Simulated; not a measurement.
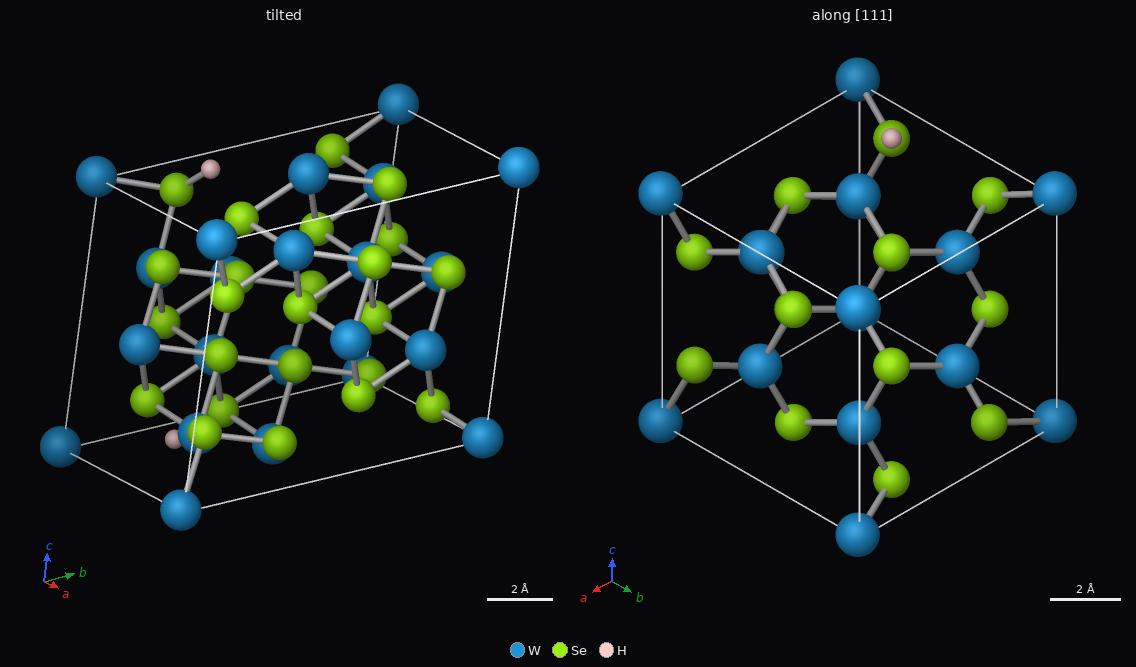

The image is a ball-and-stick drawing of a crystal, viewed slightly off an axis and along [111]. The simulation cell is outlined; an atom on or near a face, edge or corner is repeated at each equivalent position. Cell: a = 9.596 Å, b = 9.596 Å, c = 9.596 Å, α = 72.58°, β = 72.58°, γ = 72.58°.

State composition, symmetry and coordination.

It has the composition HW12Se24. The structure has R3 (No. 146) symmetry and a rhombohedral (trigonal R) lattice. The cell comprises 1 formula unit: 1 H, 12 W, 24 Se. W is linked to six Se in a trigonal prismatic arrangement at about 2.5 Å. Each H has one Se at about 1.6 Å. Some metal-metal contacts may not be counted. Counting atoms within bonding range gives coordination numbers of Se 3 to 4 (mean 3.0). Some metal-metal contacts may not be counted. The contacts within bonding distance build HW12Se24 layers parallel to (111).

It derives from a structure listed in the Materials Project, repeated into a supercell with a point defect put in. The atoms were relaxed in a fixed cell with DFT PBE+D3(BJ), scalar-relativistic, plane waves, PAW.

Cost: the PBE+D3(BJ) relaxation behind this (37 atoms in its input) took 4.1 min (wall time) on 4 threads of AMD EPYC 9R45 (Zen 5), with a peak memory of 4.8 GiB. The command was `dft run input.yaml --threads 4 --pin off --max-ram 10240MiB --backend cpu --events-out ev --progress --plain --runs-dir out`. The host was shared, and the program was a development build.
